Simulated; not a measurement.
System: fluorite-type PbF₂, space group Fm-3m (No. 225), 3 atoms in the primitive cell, relaxed with r2SCAN+rVV10; cubic a = 5.892 Å. Starting point: HSE06, built-in PAW set, no spin polarisation, no spin-orbit coupling, 6×6×6 k mesh, 420 eV cutoff, fixed occupations. Many-body step: G0W0 with empty bands 378, screening cutoff 220 eV and frequency treatment contour deformation.

In HSE06 the smallest gap over these k points is 5.75 eV, with direct gaps of 5.85 eV at X, 6.62 eV at (0.17, −0.50, −0.33) and 7.09 eV at (0.17, 0.33, −0.33).

### What does G0W0 give?

Over the k points that were corrected, the smallest gap goes from 5.75 eV in HSE06 ((0.17, −0.50, −0.33) to X) to 7.25 eV in G0W0 ((0.17, 0.33, −0.33) to X), a change of +1.50 eV (+26 %). Counted from the valence top, the lowest empty level moves by +1.50 eV at X, +1.59 eV at (0.17, −0.50, −0.33) and +1.60 eV at (0.17, 0.33, −0.33); over the 15 points that were corrected the shifts run from +1.41 to +1.65 eV: a spread of 0.24 eV on a mean of 1.52 eV, so one scissor shift describes this level only roughly. Only two empty levels a point were corrected, so a higher one could drop under them. The top filled level also moves against the valence top, by +0.37 eV at Γ. The quasiparticle weight (renormalisation factor) lies between 0.76 and 0.87 for the top filled and first empty levels.

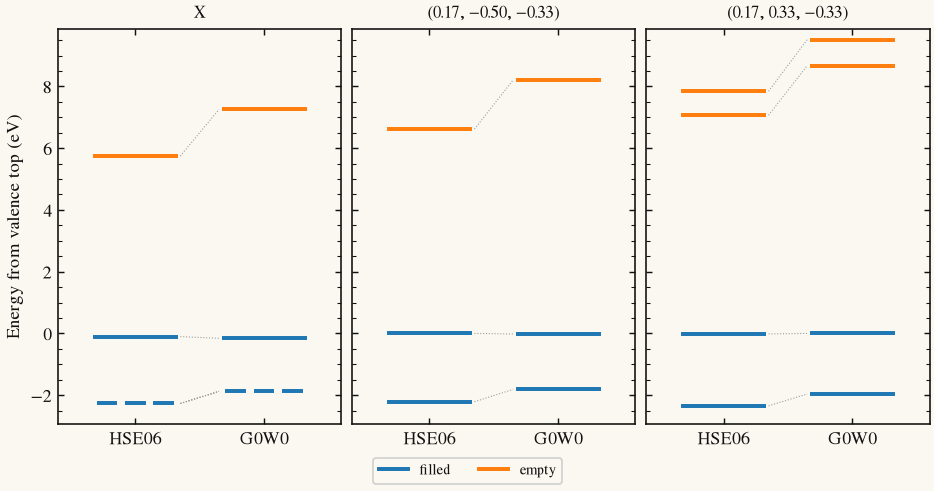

Levels at X, (0.17, −0.50, −0.33) and (0.17, 0.33, −0.33) in HSE06 and in G0W0, each set counted from its own valence top. Degenerate partners of corrected states are drawn at the same energy at named points, and can be missing at the others.

```csv
k point,HSE06 direct gap (eV),G0W0 direct gap (eV)
X,5.85,7.41
"(0.17, −0.50, −0.33)",6.62,8.23
"(0.17, 0.33, −0.33)",7.09,8.67
```

Spin-orbit coupling is left out, which matters for Pb. The PAW data sets were made with another functional. The cell comes from a database of computed structures, and whether it is the stable form of this composition wasn't checked. Bands, cutoffs and mesh are finite, so these values aren't at the basis limit.

Timing: the run behind this (3 atoms in its input) needed 86 s on one NVIDIA H100 GPU, with 2 threads of AMD EPYC 7R13 (Zen 3). The host was shared with other jobs. The program was a development build.
